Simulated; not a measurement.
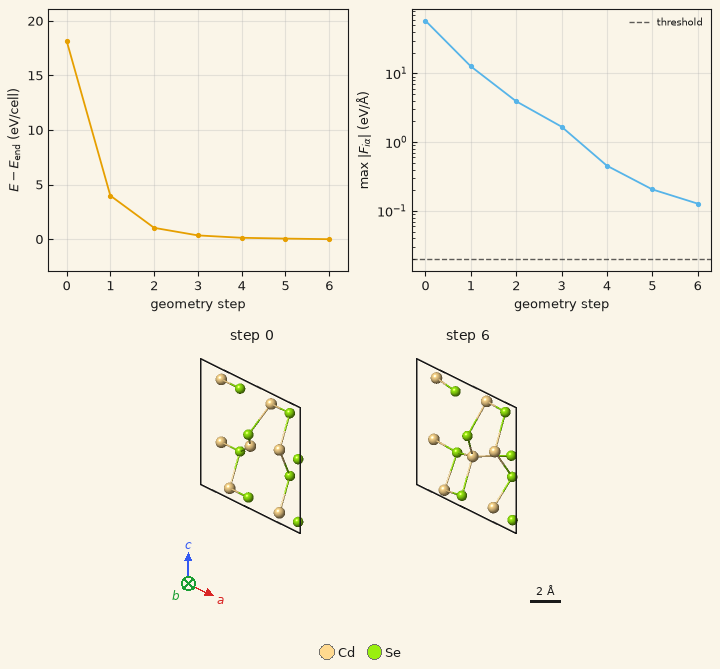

First and last geometry of a relaxation of a defect cell of composition Cd$_{7}$Se$_{8}$ (cell charge −2) (started half-way along a vacancy jump, in the symmetry of that start), with the history of the run. The picture is a ball-and-stick view of the cell of the calculation (origin shifted), seen along the b axis.

Method: DFT PBE, scalar-relativistic, plane waves, PAW.

Input
```yaml
crystal:
  lattice:
    - [2.1918967987, -3.7964766202, 7.1529442853]
    - [2.1918967987, -3.7964766202, -7.1529442853]
    - [4.3837935972, 7.5929532404, 0.0]
  atoms:
    - { symbol: Cd, position: [0.6664754504, 0.666857883, 0.3333333333] }
    - { symbol: Cd, position: [0.1664754504, 0.166857883, 0.8333333333] }
    - { symbol: Cd, position: [0.6664754504, 0.666857883, 0.8333333333] }
    - { symbol: Cd, position: [0.3748087837, 0.1251912163, 0.25] }
    - { symbol: Cd, position: [0.083142117, 0.5835245496, 0.1666666667] }
    - { symbol: Cd, position: [0.583142117, 0.0835245496, 0.6666666667] }
    - { symbol: Cd, position: [0.083142117, 0.5835245496, 0.6666666667] }
    - { symbol: Se, position: [0.854357883, 0.4789754504, 0.3333333333] }
    - { symbol: Se, position: [0.354357883, 0.9789754504, 0.3333333333] }
    - { symbol: Se, position: [0.854357883, 0.4789754504, 0.8333333333] }
    - { symbol: Se, position: [0.354357883, 0.9789754504, 0.8333333333] }
    - { symbol: Se, position: [0.7710245496, 0.895642117, 0.1666666667] }
    - { symbol: Se, position: [0.2710245496, 0.395642117, 0.1666666667] }
    - { symbol: Se, position: [0.7710245496, 0.895642117, 0.6666666667] }
    - { symbol: Se, position: [0.2710245496, 0.395642117, 0.6666666667] }
total_charge: -2
basis:
  ecutwfc: 420
kpoints:
  mp_grid: { grid: [4, 4, 4] }
hamiltonian:
  xc: pbe
scf:
  occupations: { method: gaussian, width: 0.05 }
output:
  forces: true
  stress: true
  eigenvalues: true
  write_density: true
  write_potential: true
  elf: true
  volumetric_format: npy
relax:
  adjacent_minimum: "off"
  f_tol: 0.02
  max_steps: 60
  escape_saddle: false
```

Launched with:
```bash
dft run input.yaml --threads 4 --pin off --max-ram 9216MiB --backend cpu --events-out ev --progress --plain --runs-dir out
```

What do the curves and the structures tell?

Answer. The run was cut off at its time limit before the relaxation converged, so the last structure is only a point on the way. The largest move is that of Cd4, 0.84 Å along [2 1 −2]. By element the largest moves are Cd 0.84 Å, Se 0.67 Å. The lattice vectors keep their values. Near-neighbour distances that change, for instance: Cd4–Se9 1.553 → 2.594 Å, Cd4–Se8 3.467 → 2.744 Å, Cd4–Se11 3.467 → 2.762 Å, Cd5–Se13 2.688 → 2.907 Å. New near contacts form: Cd4–Se11 (3.47 → 2.76 Å), Cd4–Se8 (3.47 → 2.74 Å). Bond angles that change, for instance: Se12–Cd3–Se15 109.6° → 135.8°, Se9–Cd5–Se13 109.3° → 89.3°, Se12–Cd1–Se13 109.6° → 128.8°. Over 6 geometry steps the energy falls by 18.201 eV per cell of the calculation. Largest force component: 58 eV/Å at the start, 0.13 eV/Å at the end.

Limits of the set-up: the periodic images lie only 8.4 Å apart, so the values are limited by the cell's size; the cell is charged, on a uniform background, and energies carry no finite-size correction.

Timing: the PBE relaxation behind this (15 atoms in its input) was stopped at its time limit after 17 min of wall time on 4 threads of Arm Neoverse V1, with a peak memory of 3 GiB. The host was shared, so the time is rough. The program was a development build.
